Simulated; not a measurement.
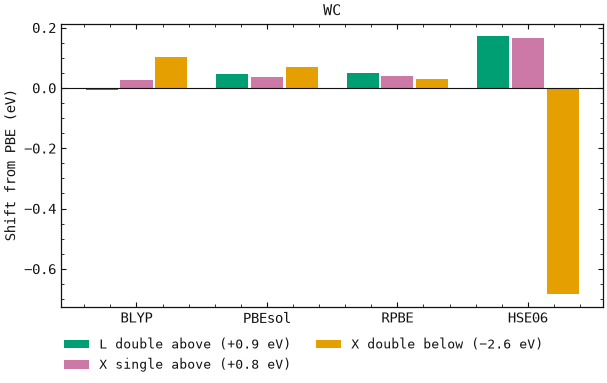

Levels near the Fermi level of rocksalt WC, space group Fm-3m, 2 atoms in the primitive cell (cubic a = 4.385 Å), a metal, by five methods on one cell, as shifts from PBE. Each level is counted from the Fermi level of its run and named by k point, degeneracy (spin aside) and side; the legend gives its PBE energy.

**Which method departs most from PBE, and how?**

HSE06: it moves L double above by +0.17 eV, X single above by +0.16 eV and X double below by −0.68 eV. Exact exchange pushes filled levels down from the Fermi level and so widens the occupied bands. At these levels the other methods stay within 0.10 eV of PBE.

| method | L double above (eV) | X single above (eV) | X double below (eV) |
| --- | --- | --- | --- |
| BLYP | 0.94 | 0.79 | −2.49 |
| PBE | 0.95 | 0.77 | −2.59 |
| PBEsol | 0.99 | 0.80 | −2.52 |
| RPBE | 1.00 | 0.81 | −2.56 |
| HSE06 | 1.12 | 0.93 | −3.27 |

Settings. BLYP: built-in PAW, 10×10×10 k mesh, 420 eV cutoff, Fermi-Dirac smearing of 0.05 eV. PBE: built-in PAW, 10×10×10 k mesh, 420 eV cutoff, Gaussian smearing of 0.013 eV. PBEsol: built-in PAW, 10×10×10 k mesh, 420 eV cutoff, Fermi-Dirac smearing of 0.05 eV. RPBE: built-in PAW, 10×10×10 k mesh, 420 eV cutoff, Fermi-Dirac smearing of 0.05 eV. HSE06: built-in PAW, 8×8×8 k mesh, 420 eV cutoff, Fermi-Dirac smearing of 0.05 eV. No run carries moments or holds spin-orbit coupling.

Spin-orbit coupling is left out, which matters for W. The usual form of WC is hexagonal. BLYP, PBEsol, RPBE and HSE06: the PAW data sets were made with another functional. BLYP, PBE, PBEsol and RPBE: the k mesh is thin for a metal, so its Fermi level is uncertain. HSE06: the k mesh is thin for exact exchange. The meshes or smearings differ, which moves the Fermi levels.

Wall time of the runs with 2 atoms in the input: PBE single point, 0.96 s on 2 threads; RPBE band structure, 1.3 s on 2 threads; BLYP band structure, 1.4 s on 2 threads; PBEsol single point, 1.4 s on 2 threads; HSE06 band structure, 43 s on one NVIDIA H100 GPU, with 2 threads. They ran on 2 threads of various AMD EPYC and Arm Neoverse processors, plus one NVIDIA H100 GPU for one of the runs. The times give a sense of scale, and aren't a controlled comparison. The hosts were shared, and the program was a development build.
